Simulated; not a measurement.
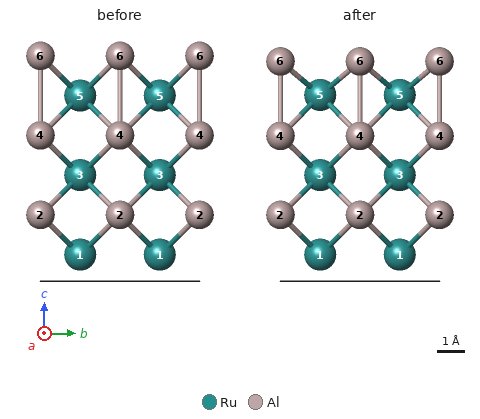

The structure of a slab of composition AlRu (cut from the Pm-3m phase) before (left) and after (right) a constrained relaxation, at one scale.

A ball-and-stick model of the 3 × 2 repeat of the cell, outlined in the plane, without the vacuum, seen along the a axis.

Case: clean slab, lower half held. The slab is the (1 0 0) face of AlRu. 3 atoms are held fixed.

The calculation used DFT PBEsol, scalar-relativistic, plane waves, PAW. (plane-wave cutoff 420 eV; k-point mesh 10 × 10 × 1; occupations gaussian; smearing width 0.1 eV; no spin polarisation; dipole correction; atoms relaxed in a fixed cell; force threshold 0.03 eV/Å; at most 70 steps)

> Summarise the run.

The largest move is that of Al6, 0.21 Å along the normal (−c). Largest moves by element: Al 0.21 Å, Ru 0.02 Å. The cell stays as it was. Some distances before and after: Al4–Al6 2.976 → 2.788 Å, Ru5–Al6 2.578 → 2.451 Å, Al4–Ru5 2.578 → 2.603 Å, Ru3–Al4 2.578 → 2.566 Å. Among the angles between lasting bonds that change: Ru5–Al6–Ru5 109.5° → 118.4°, Ru5–Al6–Ru5 70.5° → 74.8°. Over 3 accepted moves (4 points after the start) the energy falls by 0.183 eV per cell of the calculation. Largest force component left free by the constraints: 1.4 eV/Å at the start, 0.014 eV/Å at the end. 1 step only repeated the SCF at the same geometry.

A run of the PBEsol relaxation behind this (6 atoms in its input) took 3.7 min of wall time on one thread of Intel Xeon at 2.5 GHz (Skylake/Cascade Lake), with a peak memory of 0.47 GiB. Launch command: `dft run input.yaml --threads 1 --pin off --max-ram 2560MiB --backend cpu --events-out ev --progress --plain --runs-dir out`. The host was shared, so the time is rough. The program was a development build.
